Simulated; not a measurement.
## Run report: NbN, single-point calculation

System: NbN (P6₃/mmc, 4 atoms in the cell).
Method: DFT, PBE, plane waves, PAW.

The structure derives from an entry of the Crystallography Open Database. The run did not end well. Figures and captions count atoms from 1; the log counts them from 0 in places.

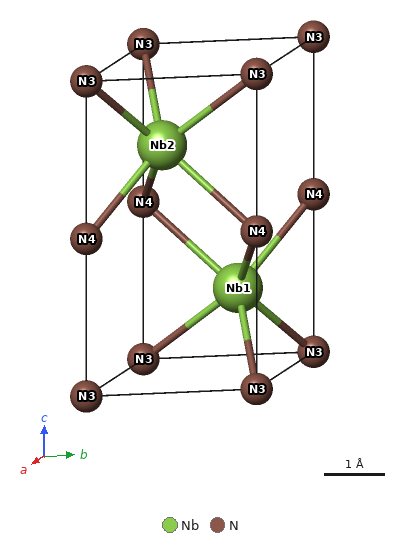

Figure 1. The input geometry (ball-and-stick view of the cell of the calculation, seen slightly off an axis; atoms are numbered from 1 in the order of the input). Near neighbours in the crystal (not all of them lie inside the picture): Nb has 6 N at 2.17 Å and 6 Nb at 2.92 Å; N has 6 Nb at 2.17 Å.

Input
```yaml
crystal:
  lattice:
    - [2.9224276938, 0.0, 0.0]
    - [-1.4612138469, 2.5308966235, 0.0]
    - [0.0, 0.0, 5.4550609415]
  atoms:
    - { symbol: Nb, position: [0.3333333333, 0.6666666667, 0.25] }
    - { symbol: Nb, position: [0.6666666667, 0.3333333333, 0.75] }
    - { symbol: "N", position: [0.0, 0.0, 0.0] }
    - { symbol: "N", position: [0.0, 0.0, 0.5] }
basis:
  ecutwfc: 420
kpoints:
  mp_grid: { grid: [18, 18, 8] }
hamiltonian:
  xc: pbe
scf:
  occupations: { method: gaussian, width: 0.1 }
  mixing: { algorithm: anderson, beta: 0.005, ndim: 1 }
  max_iter: 100
output:
  forces: true
  eigenvalues: true
  stress: true
```

Run on 1 thread of Arm Neoverse V2, 24 GiB of memory available, shared host.

Launch command:
```bash
dft run input.yaml --threads 1 --pin off --max-ram 2560MiB --backend cpu --events-out ev --progress --plain --runs-dir out
```

Output
```
Engine: dft, aarch64-unknown-linux-gnu
Pseudopotentials: kind: paw
Pseudopotential: Nb, paw, valence charge 13, recommended cutoff 420 eV (normal), Nb.paw
Pseudopotential: N, paw, valence charge 5, recommended cutoff 420 eV (normal), N.paw
Functional definition: PBE
  parameter kappa = 0.804
  parameter beta = 0.06672455060314922
  exchange = pbe_x(kappa = kappa, mu = beta*pi^2/3)
  correlation = pbe_c(beta = beta)
Crystal: 4 atoms, lattice volume = 40.348 Å³
Basis set: ecut = 420 eV, 787 PW (Γ), exchange–correlation on 40×40×80 points (8 copies of the dense FFT grid, shifted against one another)
Bands: 22, of which v1, the nominal top of the filled ones, is band 18 counted from 1 (17 counted from 0)
Symmetry: 24 space group operations
Space group: P63/mmc (ITA 194), of the structure as read, at distance tolerance 3.4e-5 Å
k-points: 185 of 2592
Non-local potential: Nb, projectors of the file, l = 0: 3, l = 1: 2, l = 2: 2, l = 3: 1
Non-local potential: N, projectors of the file, l = 0: 2, l = 1: 2, l = 2: 1
PAW form: soft (Blöchl's): semilocal exchange-correlation on the pseudo side does not see the compensation charge
PAW one-centre angular grid: Nb, 590 points (default); XC on 64 Gauss nodes
PAW one-centre angular grid: N, 110 points (default); XC on 64 Gauss nodes
Initial density: superposition of atomic densities (neutral atoms: chi_scale 0, normalization atom), corrected by the library's trained network
Initial wavefunctions: pseudopotential atomic-orbital guess
Functional: x = pbe(κ = 0.804, μ = 0.2195149727645171), c = pbe(β = 0.06672455060314922)
SCF iter   1: F=—  HF=-9876.874260 eV  |F-HF|=—  |Δ(HF+E_count)|=         —  Δρ=1.21e-2  dr2=2.40e-2  ethr=1.77e-3  ⟨swp⟩=5.1  Hψ=17915  notcnv=0
preconditioner: auto → Kerker (q_TF=auto, 2.677 Å⁻¹)  [metal: Δε(μ)=0.079 eV  Ē_g=18.770 eV  σ=0.100 eV  W_gap=0.39  n_scr=10 (ndim 1)  ℏωp=33.1 eV  f_vac=0.000  D(μ)=0.60/eV (n_scr^D=2)]
SCF iter   2: F=—  HF=-9876.873683 eV  |F-HF|=—  |Δ(HF+E_count)|=   5.77e-4  Δρ=1.20e-2  dr2=2.36e-2  ethr=6.66e-5  ⟨swp⟩=1.0  Hψ=5550  notcnv=0
SCF iter   3: F=—  HF=-9876.873695 eV  |F-HF|=—  |Δ(HF+E_count)|=   1.20e-5  Δρ=1.20e-2  dr2=2.34e-2  ethr=6.55e-5  ⟨swp⟩=1.0  Hψ=4067  notcnv=0
SCF iter   4: F=—  HF=-9876.873705 eV  |F-HF|=—  |Δ(HF+E_count)|=   1.03e-5  Δρ=1.19e-2  dr2=2.32e-2  ethr=6.50e-5  ⟨swp⟩=1.0  Hψ=4067  notcnv=0
SCF iter   5: F=—  HF=-9876.873715 eV  |F-HF|=—  |Δ(HF+E_count)|=   1.03e-5  Δρ=1.19e-2  dr2=2.30e-2  ethr=6.45e-5  ⟨swp⟩=1.0  Hψ=4067  notcnv=0
SCF iter   6: F=—  HF=-9876.873726 eV  |F-HF|=—  |Δ(HF+E_count)|=   1.05e-5  Δρ=1.18e-2  dr2=2.28e-2  ethr=6.39e-5  ⟨swp⟩=1.0  Hψ=4067  notcnv=0
SCF iter   7: F=—  HF=-9876.873736 eV  |F-HF|=—  |Δ(HF+E_count)|=   1.03e-5  Δρ=1.18e-2  dr2=2.26e-2  ethr=6.34e-5  ⟨swp⟩=1.0  Hψ=4067  notcnv=0
SCF iter   8: F=—  HF=-9876.873746 eV  |F-HF|=—  |Δ(HF+E_count)|=   9.94e-6  Δρ=1.17e-2  dr2=2.25e-2  ethr=6.29e-5  ⟨swp⟩=1.0  Hψ=4067  notcnv=0
SCF iter   9: F=—  HF=-9876.873756 eV  |F-HF|=—  |Δ(HF+E_count)|=   9.93e-6  Δρ=1.17e-2  dr2=2.23e-2  ethr=6.24e-5  ⟨swp⟩=1.0  Hψ=4067  notcnv=0
SCF iter  10: F=—  HF=-9876.873766 eV  |F-HF|=—  |Δ(HF+E_count)|=   9.97e-6  Δρ=1.16e-2  dr2=2.21e-2  ethr=6.19e-5  ⟨swp⟩=1.0  Hψ=4067  notcnv=0
SCF iter  11: F=—  HF=-9876.873776 eV  |F-HF|=—  |Δ(HF+E_count)|=   9.93e-6  Δρ=1.16e-2  dr2=2.19e-2  ethr=6.14e-5  ⟨swp⟩=1.0  Hψ=4067  notcnv=0
SCF iter  12: F=—  HF=-9876.873786 eV  |F-HF|=—  |Δ(HF+E_count)|=   9.84e-6  Δρ=1.15e-2  dr2=2.17e-2  ethr=6.09e-5  ⟨swp⟩=1.0  Hψ=4067  notcnv=0
SCF iter  13: F=—  HF=-9876.873796 eV  |F-HF|=—  |Δ(HF+E_count)|=   9.88e-6  Δρ=1.15e-2  dr2=2.16e-2  ethr=6.04e-5  ⟨swp⟩=1.0  Hψ=4067  notcnv=0
SCF iter  14: F=—  HF=-9876.873806 eV  |F-HF|=—  |Δ(HF+E_count)|=   9.86e-6  Δρ=1.14e-2  dr2=2.14e-2  ethr=5.99e-5  ⟨swp⟩=1.0  Hψ=4067  notcnv=0
SCF iter  15: F=—  HF=-9876.873816 eV  |F-HF|=—  |Δ(HF+E_count)|=   1.00e-5  Δρ=1.14e-2  dr2=2.12e-2  ethr=5.94e-5  ⟨swp⟩=1.0  Hψ=4067  notcnv=0
SCF iter  16: F=—  HF=-9876.873825 eV  |F-HF|=—  |Δ(HF+E_count)|=   9.80e-6  Δρ=1.14e-2  dr2=2.10e-2  ethr=5.89e-5  ⟨swp⟩=1.0  Hψ=4067  notcnv=0
SCF iter  17: F=—  HF=-9876.873835 eV  |F-HF|=—  |Δ(HF+E_count)|=   9.98e-6  Δρ=1.13e-2  dr2=2.09e-2  ethr=5.84e-5  ⟨swp⟩=1.0  Hψ=4067  notcnv=0
SCF iter  18: F=—  HF=-9876.873845 eV  |F-HF|=—  |Δ(HF+E_count)|=   9.68e-6  Δρ=1.13e-2  dr2=2.07e-2  ethr=5.80e-5  ⟨swp⟩=1.0  Hψ=4067  notcnv=0
SCF iter  19: F=—  HF=-9876.873854 eV  |F-HF|=—  |Δ(HF+E_count)|=   9.30e-6  Δρ=1.12e-2  dr2=2.05e-2  ethr=5.75e-5  ⟨swp⟩=1.0  Hψ=4067  notcnv=0
SCF iter  20: F=—  HF=-9876.873864 eV  |F-HF|=—  |Δ(HF+E_count)|=   9.73e-6  Δρ=1.12e-2  dr2=2.04e-2  ethr=5.70e-5  ⟨swp⟩=1.0  Hψ=4067  notcnv=0
SCF iter  21: F=—  HF=-9876.873873 eV  |F-HF|=—  |Δ(HF+E_count)|=   9.43e-6  Δρ=1.11e-2  dr2=2.02e-2  ethr=5.66e-5  ⟨swp⟩=1.0  Hψ=4067  notcnv=0
SCF iter  22: F=—  HF=-9876.873883 eV  |F-HF|=—  |Δ(HF+E_count)|=   9.34e-6  Δρ=1.11e-2  dr2=2.00e-2  ethr=5.61e-5  ⟨swp⟩=1.0  Hψ=4067  notcnv=0
SCF iter  23: F=—  HF=-9876.873892 eV  |F-HF|=—  |Δ(HF+E_count)|=   9.30e-6  Δρ=1.10e-2  dr2=1.99e-2  ethr=5.57e-5  ⟨swp⟩=1.0  Hψ=4067  notcnv=0
SCF iter  24: F=—  HF=-9876.873901 eV  |F-HF|=—  |Δ(HF+E_count)|=   9.08e-6  Δρ=1.10e-2  dr2=1.97e-2  ethr=5.52e-5  ⟨swp⟩=1.0  Hψ=4067  notcnv=0
SCF iter  25: F=—  HF=-9876.873910 eV  |F-HF|=—  |Δ(HF+E_count)|=   9.22e-6  Δρ=1.09e-2  dr2=1.96e-2  ethr=5.48e-5  ⟨swp⟩=1.0  Hψ=4067  notcnv=0
SCF iter  26: F=—  HF=-9876.873919 eV  |F-HF|=—  |Δ(HF+E_count)|=   8.95e-6  Δρ=1.09e-2  dr2=1.94e-2  ethr=5.43e-5  ⟨swp⟩=1.0  Hψ=4067  notcnv=0
SCF iter  27: F=—  HF=-9876.873928 eV  |F-HF|=—  |Δ(HF+E_count)|=   9.14e-6  Δρ=1.08e-2  dr2=1.93e-2  ethr=5.39e-5  ⟨swp⟩=1.0  Hψ=4067  notcnv=0
SCF iter  28: F=—  HF=-9876.873937 eV  |F-HF|=—  |Δ(HF+E_count)|=   8.87e-6  Δρ=1.08e-2  dr2=1.91e-2  ethr=5.35e-5  ⟨swp⟩=1.0  Hψ=4067  notcnv=0
SCF iter  29: F=—  HF=-9876.873946 eV  |F-HF|=—  |Δ(HF+E_count)|=   9.06e-6  Δρ=1.08e-2  dr2=1.89e-2  ethr=5.30e-5  ⟨swp⟩=1.0  Hψ=4067  notcnv=0
SCF iter  30: F=—  HF=-9876.873955 eV  |F-HF|=—  |Δ(HF+E_count)|=   9.04e-6  Δρ=1.07e-2  dr2=1.88e-2  ethr=5.26e-5  ⟨swp⟩=1.0  Hψ=4067  notcnv=0
SCF iter  31: F=—  HF=-9876.873996 eV  |F-HF|=—  |Δ(HF+E_count)|=   4.01e-5  Δρ=1.07e-2  dr2=1.86e-2  ethr=2.78e-6  ⟨swp⟩=1.0  Hψ=8914  notcnv=0
Mixer restart at iter 31: flushing history
iteration 31: the SCF's residuals had fallen too slowly under its mixing. It goes on by minimising its free energy, and can end on another state than longer mixing would; under `scf.algorithm: density_mixing` no SCF does so, but by `scf.convergence.dm_fallback`
SCF iter  32: F=—  HF=-9876.875845 eV  |F-HF|=—  |Δ(HF+E_count)|=   1.85e-3  Δρ=2.56e-3  dr2=3.30e-3  ethr=2.78e-6  ⟨swp⟩=3.2  Hψ=33019  notcnv=0
SCF iter  33: F=—  HF=-9876.874992 eV  |F-HF|=—  |Δ(HF+E_count)|=   8.54e-4  Δρ=4.43e-4  dr2=5.45e-5  ethr=2.78e-6  ⟨swp⟩=3.1  Hψ=21057  notcnv=0
SCF iter  34: F=—  HF=-9876.874978 eV  |F-HF|=—  |Δ(HF+E_count)|=   1.37e-5  Δρ=4.12e-5  dr2=3.94e-7  ethr=1.51e-7  ⟨swp⟩=1.9  Hψ=10967  notcnv=0
```

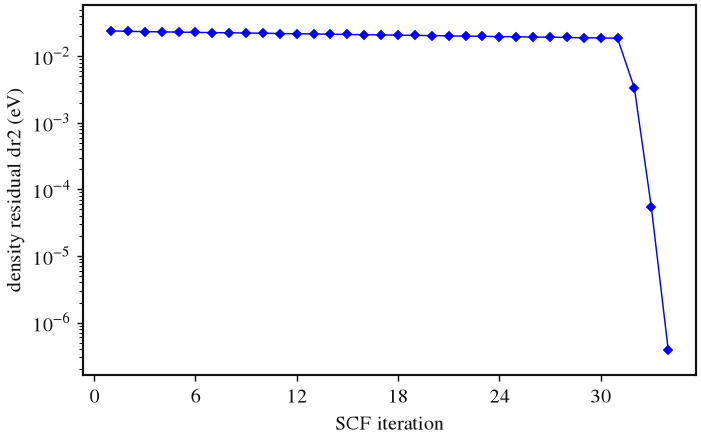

Figure 2. Convergence of the self-consistent field: density residual dr2 against the SCF iteration. The run ended after 34 iterations.

What the run reported

```csv
quantity,value
outcome,stopped at the time limit
space group (tolerance 0.01 Å),P6₃/mmc (194)
wall time,45 s
peak memory,0.62 GiB
```

What went wrong

A setting was made wrong on purpose: mixing far too weak (`scf.mixing`). So small a step barely moves the density in each iteration. The run was cut off by its time limit, so the output is incomplete.
